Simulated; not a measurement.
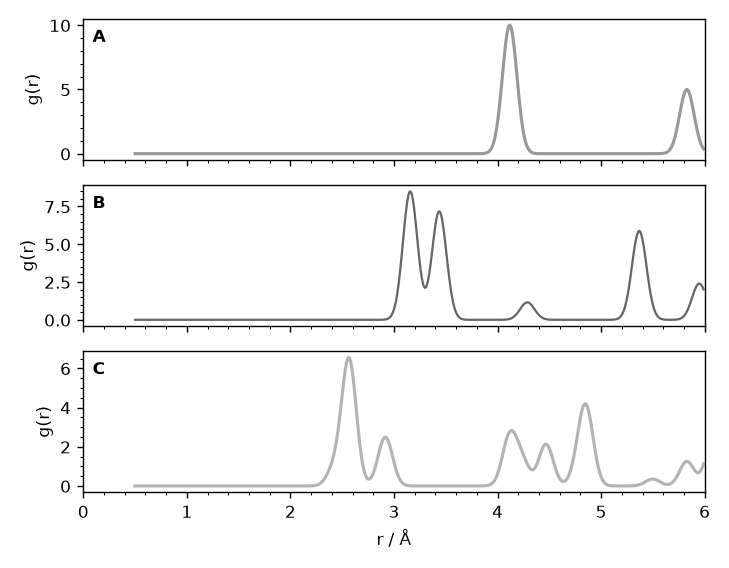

Calculated partial radial distribution functions of NaGa4, each distance broadened by a Gaussian of σ = 0.07 Å. Structure used: the end point of a relaxation with DFT LDA, scalar-relativistic, plane waves, PAW.

```xyz
10
Lattice="4.1238 0.0000 0.0000 0.0000 4.1238 0.0000 0.0000 0.0000 11.0033" Properties=species:S:1:pos:R:3 pbc="T T T"
Na    0.0000    0.0000    0.0000
Ga    0.0000    0.0000    4.2871
Ga    2.0619    2.0619    1.2145
Ga    0.0000    2.0619    2.7508
Ga    2.0619    0.0000    2.7508
Na    2.0619    2.0619    5.5016
Ga    2.0619    2.0619    9.7887
Ga    0.0000    0.0000    6.7162
Ga    2.0619    0.0000    8.2525
Ga    0.0000    2.0619    8.2525
```

### Which pair of elements belongs to which panel?

panel A is Na–Na (first distance 4.12 Å); panel B is Na–Ga (first distance 3.16 Å); panel C is Ga–Ga (first distance 2.43 Å).

### Tabulate the first and second shells, merging distances less than 0.12 Å apart and averaging over sites.

| pair | first shell (Å) | neighbours in it | second shell (Å) | neighbours in the second |
| --- | --- | --- | --- | --- |
| Na–Na | 4.12 | 4 Na per Na | 5.83 | 4 |
| Na–Ga | 3.16 | 8 Ga per Na | 3.44 | 8 |
| Ga–Ga | 2.43 | 0.5 Ga per Ga | 2.57 | 4 |

Timing: the LDA cell relaxation behind this (5 atoms in its input) took 3.1 min on one thread (processor not recorded). The program was a development build.
